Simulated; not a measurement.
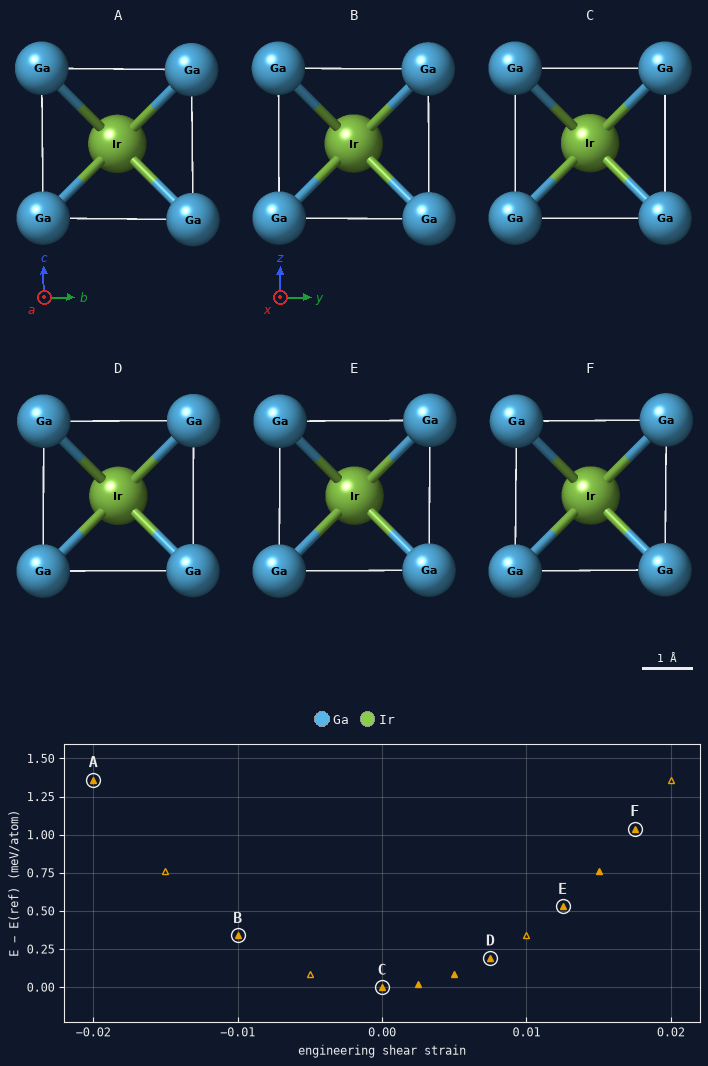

Crystalline GaIr (Pm-3m): the cell is strained in shear in the yz plane, with the atoms kept at their fractional coordinates. x, y and z are the Cartesian axes of the input. The lettered frames are marked on the plot. Hollow markers are points alike by symmetry, not computed again. Style: ball-and-stick. Shown: the cell of the calculation, along the a axis.

Theory: DFT PBEsol, scalar-relativistic, plane waves, PAW. Set-up: plane-wave cutoff 420 eV; k-point mesh 16 × 16 × 16; occupations gaussian; smearing width 0.15 eV; no spin polarisation. Energies (free energies at the smearing named) are counted from the cell as listed in its source, which wasn't relaxed.

Question: Read off the main features of the energy profile.

Answer: Of the computed points the lowest is at the strain 0.00, 0.00 meV/atom. The unrelaxed reference is under a pressure of 4.0 GPa. The distortion takes the space group from Pm-3m to Cmmm. At the strain −0.02 the cell of the drawing goes α 90.0° → 91.1°.

Time and hardware: 8 of the runs behind this (PBEsol single point; inputs of 2 atoms) took 3.8 to 19 s of wall time each (median 14 s), on one thread of Arm Neoverse V2. The hosts were shared, and the program was a development build.
